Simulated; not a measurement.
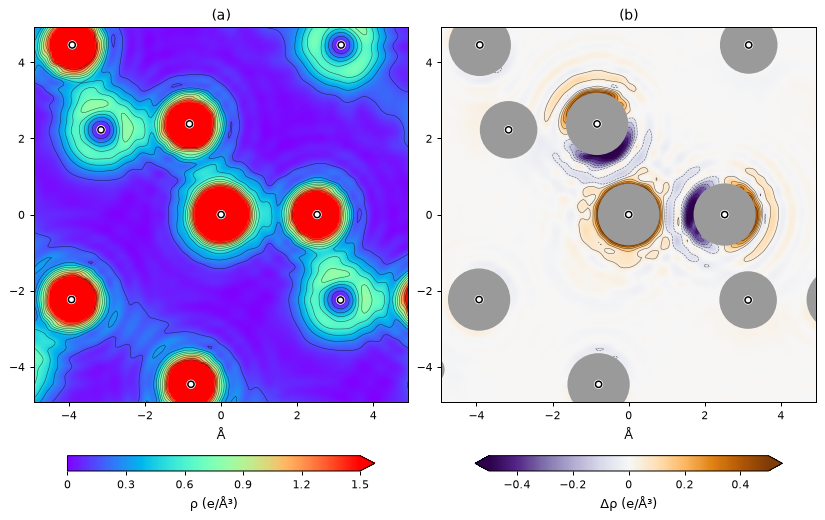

A point defect in GaP, in a 48-site supercell (relaxed): (a) valence pseudo-density and (b) its difference from the perfect crystal, on a plane through the defect site (centre) and two of its neighbours; periodic copies of the defect may show near the edges. Circles mark nuclei; grey discs cover the cores in (b).

Host space group P6_3mc; k mesh 2×2×2, Gaussian smearing of 0.05 eV; spin-polarised. The host cell comes from a database of computed structures, not from a measurement. Periodic copies of the defect are only 9.2 Å apart, so its states may overlap. The defect started at one place with small seeded moments; other sites and spin states weren't tried.

All numbers below come from an electronic-structure code, DFT PBE, scalar-relativistic, plane waves, PAW.

Q: Which defect is it: interstitial Li, a phosphorus vacancy or Se on a phosphorus site?

A: Se on a phosphorus site: the site holds an atom whose density differs from that of its host twins. Counted by group (filled d shells left out), the cell holds 1 valence electron more than the perfect one, and no moment. The electron count is odd, yet no moment remains: both spins share partly filled bands (by smearing, or filled at some k-points only), which isn't shown to be the ground state.

Timing: 3 timed runs behind this (inputs of 48 atoms) took 9.9 s to 3.2 min of wall time each, on 8 threads of Arm Neoverse V2. Launch command: `dft run input.yaml --threads 8 --pin off --max-ram 16384MiB --backend cpu --events-out ev --progress --plain --runs-dir out`. The machines were shared with other jobs. The program was a development build.
